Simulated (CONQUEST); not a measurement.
Single-point calculation, with input and output: GeSe

System: GeSe (P1, 8 atoms in the cell).
Method: Kohn-Sham DFT of a periodic cell, PBE, PseudoDojo NC PBE, no spin polarisation (CONQUEST 1.3).

The structure derives from an entry of the Crystallography Open Database. It belongs to a series of runs on one base structure; here: atoms moved at random by about 0.05 A.

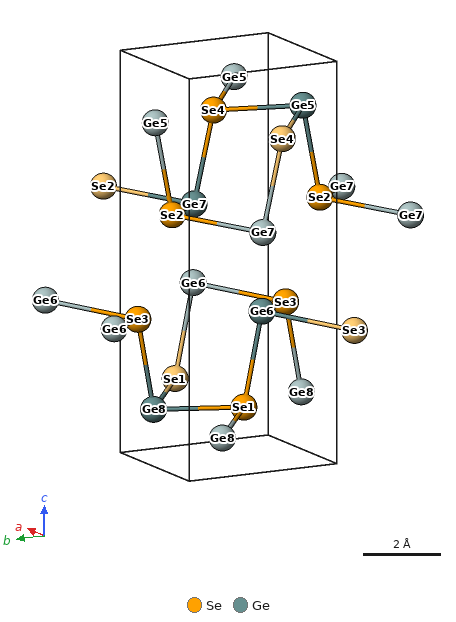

Fig. 1: The input geometry (ball-and-stick view of the cell of the calculation, seen at an oblique angle; neighbours outside the cell are drawn fainter; atoms are numbered from 1 in the order of the input).

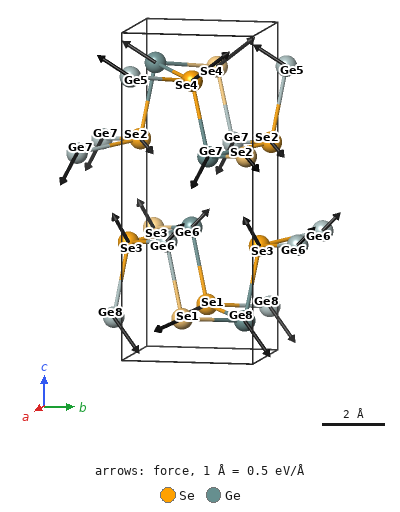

Fig. 2: Forces on the atoms as black arrows (ball-and-stick view of the cell of the calculation, seen slightly off an axis; neighbours outside the cell are drawn fainter; atoms are numbered from 1 in the order of the input). The largest act on Se4 (0.84 eV/Å); Ge8 (0.74 eV/Å); Ge5, Ge7 (0.67 eV/Å); Se1 (0.61 eV/Å), among others. The geometry is not a stationary point of this energy.

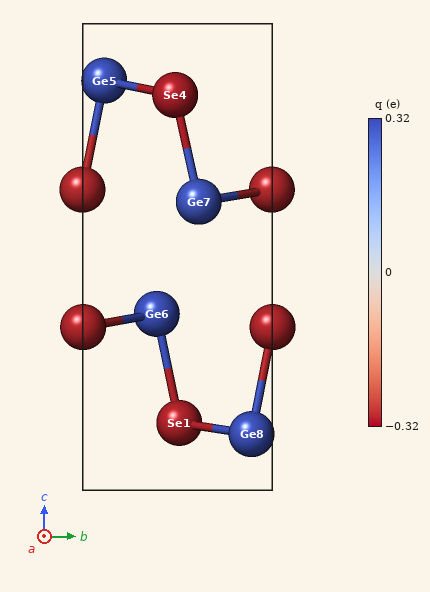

Fig. 3: Mulliken charges, as the colour of each atom (ball-and-stick view of the cell of the calculation, along the a axis; atoms are numbered from 1 in the order of the input). By element: Se −0.30 to −0.29 and Ge +0.29 to +0.30 e.

The input that produced these results follows, with the program's output.

### Input file
```
IO.Title GeSe
IO.Coordinates coords.dat
IO.FractionalAtomicCoords T
IO.Iprint 2
IO.Iprint_init 1
General.NumberOfSpecies 2
General.PseudopotentialType hamann
AtomMove.TypeOfRun static
AtomMove.FullStress T
Grid.GridCutoff 120
DM.SolutionMethod diagon
Diag.MPMesh T
Diag.GammaCentred T
Diag.MPMeshX 7
Diag.MPMeshY 6
Diag.MPMeshZ 3
Diag.kT 0.00183747
minE.SCTolerance 1e-6
Basis.MultisiteSF T
Multisite.LFD T
Multisite.Smear T
SC.MaxIters 100
IO.AtomChargeOutput T
%block ChemicalSpeciesLabel
1 78.960 Se
2 72.610 Ge
%endblock
%block Se
Atom.NumberOfSupports 9
Atom.MultisiteRange 10
Atom.LFDRange 10
%endblock
%block Ge
Atom.NumberOfSupports 9
Atom.MultisiteRange 10
Atom.LFDRange 10
%endblock
```

Launch command:
```bash
Conquest
```

### What the program printed
```
Simulation cell dimensions:     7.2188 a0 x     8.2770 a0 x    20.3901 a0

      Atomic coordinates (a0)
         Atom         X         Y         Z  Species
            1    1.8579    4.2167    2.9420        1
            2    1.8021    8.2625   13.1394        1
            3    5.3474    0.0157    7.1305        1
            4    5.3866    4.0368   17.2722        1
            5    1.8051    0.9374   17.9026        2
            6    1.8117    3.2326    7.7062        2
            7    5.4896    5.0683   12.6090        2
            8    5.4232    7.3741    2.4518        2

         Monkhorst-Pack mesh:   7 x   6 x   3 gamma-centred
        This calculation includes non-local pseudopotentials,
         with a maximum core radius of      7.09479220

    Job title: GeSe
    Job to be run: static calculation

    Ground state search:
      Support functions represented with PAO basis
      Multi-site SFs used with local filter diagonalisation
      Non-spin-polarised electrons
      Solving for the K matrix using diagonalisation
      Using Fermi-Dirac smearing

    Integration grid size:     36 x   48 x  108

    Integration grid spacing:  0.201 a0 x 0.172 a0 x 0.189 a0

    Number of species:  2
    --------------------------------------------------------
    |   #  mass (au)  Charge (e)  SF Rad (a0)  NSF  Label  |
    --------------------------------------------------------
    |   1     78.960      16.000       16.366    9  Se     |
    |   2     72.610      14.000       17.095    9  Ge     |
    --------------------------------------------------------

          PAOs are contracted to multi-site support functions
          SCF tolerance:                 0.00000100
          SCF iterations:               100

    The functional used will be GGA PBE96

           radial cut-off to be used is taken to be max PAO cut-off radius for this species:    6.366323

           greatest ang. mom. for making density from PAOs:  2

           radial cut-off to be used is taken to be max PAO cut-off radius for this species:    7.094792

           greatest ang. mom. for making density from PAOs:  2
    Minimum blocs/proc is     2916. Maximum blocs/proc is     2916
    set_atom_dens: In set_atomic_density, electrons :     120.000000000000
 matrix_size & matrix_size_padH =           72          72
    Init_SFcoeff: Time for making initial multi-site SF coeffficients:         647.91628900 ms

    Screened ion int: energy:    -650.663008443266 Ha

    new_SC_potl: Starting.  Tolerance:  0.10000E-05

    PulayMixSC: Starting Pulay mixing, A_up =  0.500 A_dn =  0.500
    PulayMixSC: Spin non-polarised calculation.
    Init_SFcoeff: Time for making initial multi-site SF coeffficients:         645.92395800 ms
          Harris-Foulkes Energy            :      -842.204310697898904 Ha
          GroundState Energy (E-(1/2)TS)   :      -842.204310735230820 Ha
          Free Energy (E-TS)               :      -842.204310772562621 Ha
          DFT Total Energy                 :      -842.157116519974466 Ha
          Total number of electrons        :       120.000000000000171
    PulayMixSC: Pulay iteration     1 residual:              0.86014E-03
    Init_SFcoeff: Time for making initial multi-site SF coeffficients:         656.14255600 ms
          Harris-Foulkes Energy            :      -842.183238867853106 Ha
          GroundState Energy (E-(1/2)TS)   :      -842.183239531410322 Ha
          Free Energy (E-TS)               :      -842.183240194967539 Ha
          DFT Total Energy                 :      -842.179114002942583 Ha
          Total number of electrons        :       120.000045653759258
    PulayMixSC: Pulay iteration     2 residual:              0.32219E-03
    Init_SFcoeff: Time for making initial multi-site SF coeffficients:         690.78167500 ms
          Harris-Foulkes Energy            :      -842.181350850568833 Ha
          GroundState Energy (E-(1/2)TS)   :      -842.181351111726258 Ha
          Free Energy (E-TS)               :      -842.181351372883682 Ha
          DFT Total Energy                 :      -842.179765846717032 Ha
          Total number of electrons        :       120.000071491218165
    PulayMixSC: Pulay iteration     3 residual:              0.12957E-03
    Init_SFcoeff: Time for making initial multi-site SF coeffficients:         690.48510000 ms
          Harris-Foulkes Energy            :      -842.182020352885957 Ha
          GroundState Energy (E-(1/2)TS)   :      -842.182020762269076 Ha
          Free Energy (E-TS)               :      -842.182021171652195 Ha
          DFT Total Energy                 :      -842.174518577073400 Ha
          Total number of electrons        :       120.000087907343158
    PulayMixSC: Pulay iteration     4 residual:              0.88977E-04
    Init_SFcoeff: Time for making initial multi-site SF coeffficients:         655.34255600 ms
          Harris-Foulkes Energy            :      -842.181569380836436 Ha
          GroundState Energy (E-(1/2)TS)   :      -842.181569771926434 Ha
          Free Energy (E-TS)               :      -842.181570163016431 Ha
          DFT Total Energy                 :      -842.177357399051061 Ha
          Total number of electrons        :       120.000090219603507
    PulayMixSC: Pulay iteration     5 residual:              0.65257E-04
    Init_SFcoeff: Time for making initial multi-site SF coeffficients:         672.78428800 ms
          Harris-Foulkes Energy            :      -842.181021416222734 Ha
          GroundState Energy (E-(1/2)TS)   :      -842.181021776775424 Ha
          Free Energy (E-TS)               :      -842.181022137328114 Ha
          DFT Total Energy                 :      -842.180946197809249 Ha
          Total number of electrons        :       120.000092513081810
    PulayMixSC: Pulay iteration     6 residual:              0.11964E-04
    Init_SFcoeff: Time for making initial multi-site SF coeffficients:         653.05642400 ms
          Harris-Foulkes Energy            :      -842.181016493117113 Ha
          GroundState Energy (E-(1/2)TS)   :      -842.181016860651312 Ha
          Free Energy (E-TS)               :      -842.181017228185397 Ha
          DFT Total Energy                 :      -842.180963258395650 Ha
          Total number of electrons        :       120.000093416009420
    PulayMixSC: Pulay iteration     7 residual:              0.90906E-05
    Init_SFcoeff: Time for making initial multi-site SF coeffficients:         658.12556900 ms
          Harris-Foulkes Energy            :      -842.181007688584032 Ha
          GroundState Energy (E-(1/2)TS)   :      -842.181008054758081 Ha
          Free Energy (E-TS)               :      -842.181008420932130 Ha
          DFT Total Energy                 :      -842.181004711171909 Ha
          Total number of electrons        :       120.000093433271829
    PulayMixSC: Pulay iteration     8 residual:              0.27379E-05
    Init_SFcoeff: Time for making initial multi-site SF coeffficients:         647.57327000 ms
          Harris-Foulkes Energy            :      -842.181006945915328 Ha
          GroundState Energy (E-(1/2)TS)   :      -842.181007310868267 Ha
          Free Energy (E-TS)               :      -842.181007675821093 Ha
          DFT Total Energy                 :      -842.181006895192240 Ha
          Total number of electrons        :       120.000094223943194
    PulayMixSC: Pulay iteration     9 residual:              0.74560E-06
    PulayMixSC: Reached SCF tolerance of  0.74560E-06 after      9 iterations
      | Number of electrons      =       120.000094
      |* band energy as 2Tr[K.H] =      -135.457008132332447 Ha
      |  screened ion-ion energy =      -650.663008443265539 Ha
      |  Ha correction           =         1.876033812469525 Ha
      |  XC correction           =       -57.937000959945046 Ha
      | GS Energy as E-(1/2)TS   =      -842.181007310868267 Ha
      | Free Energy as E-TS      =      -842.181007675821093 Ha
      |* Harris-Foulkes energy   =      -842.181006945915328 Ha
      |* DFT total energy        =      -842.181006895192240 Ha
      |  estimated accuracy      =        -0.000000050723088 Ha

    force: Forces on atoms (Ha/a0)
    force:  Atom   X              Y              Z
    force:     1  -0.0038314038  -0.0100872244  -0.0048577779
    force:     2   0.0026779442   0.0049417559  -0.0045952956
    force:     3   0.0045566522  -0.0043390790   0.0099245248
    force:     4   0.0018991962   0.0128159559   0.0100482364
    force:     5  -0.0012812724  -0.0111619428   0.0065059247
    force:     6  -0.0028235468   0.0052809788   0.0058209137
    force:     7  -0.0033098725  -0.0062249563  -0.0110174074
    force:     8   0.0019918462   0.0088020696  -0.0112806208

    force: Maximum force :        0.01281596(Ha/a0) on atom         4 in y direction
    force: Force Residual:        0.01233762 Ha/a0
    force: Total stress:         -5.95852923    -0.23966153    -0.15061075 GPa
                            -0.23930239    -5.39736493    -0.03888253
                            -0.15089104    -0.03957188    -5.64881676
    force: Average pressure:      5.66823697 GPa

    force: Finished force
    get_E_and_F: Change in energy during last step of electronic optimisation:  0.74267E-06

    BIBLIOGRAPHY: Please consider citing the following references in the conquest.bib file

    CONQUEST:         Bowler2002pt, Miyazaki2004, Nakata2020
    Basis:            Bowler2019, Nakata2014, Nakata2015
    DM:               Bowler:2006xr
    Pseudopotentials: Hamann2013, Bowler2019
    XC functional:    Perdew1996
```

### File coords.dat
```
    7.2187537961     0.0000000000     0.0000000000
    0.0000000000     8.2770004259     0.0000000000
    0.0000000000     0.0000000000    20.3901448847
8
  0.2573780000   0.5094460000   0.1442870000 1 T T T
  0.2496460000   0.9982460000   0.6444000000 1 T T T
  0.7407670000   0.0018940000   0.3497010000 1 T T T
  0.7461920000   0.4877110000   0.8470840000 1 T T T
  0.2500610000   0.1132480000   0.8780050000 2 T T T
  0.2509740000   0.3905470000   0.3779380000 2 T T T
  0.7604610000   0.6123370000   0.6183890000 2 T T T
  0.7512700000   0.8909190000   0.1202450000 2 T T T
```

### Results in brief

| quantity | value |
| --- | --- |
| outcome | converged |
| space group (tolerance 0.01 Å) | P1 (1) |
| electrons treated | 120 |
| free energy | −22916.9127 eV |
| Fermi energy | −4.157 eV |
| gap on the k-point mesh | 0.70 eV |
| pressure | 5.67 GPa |
| largest force (length of the vector) | 0.843 eV/Å |
| hardware | 1 thread of Intel Xeon (Granite Rapids), 16 GiB of memory available, shared host |
| wall time | 2.6 min |
| peak memory | 1.4 GiB |

The cell is under a pressure of 5.7 GPa at this level, so it is not at its volume of zero pressure.
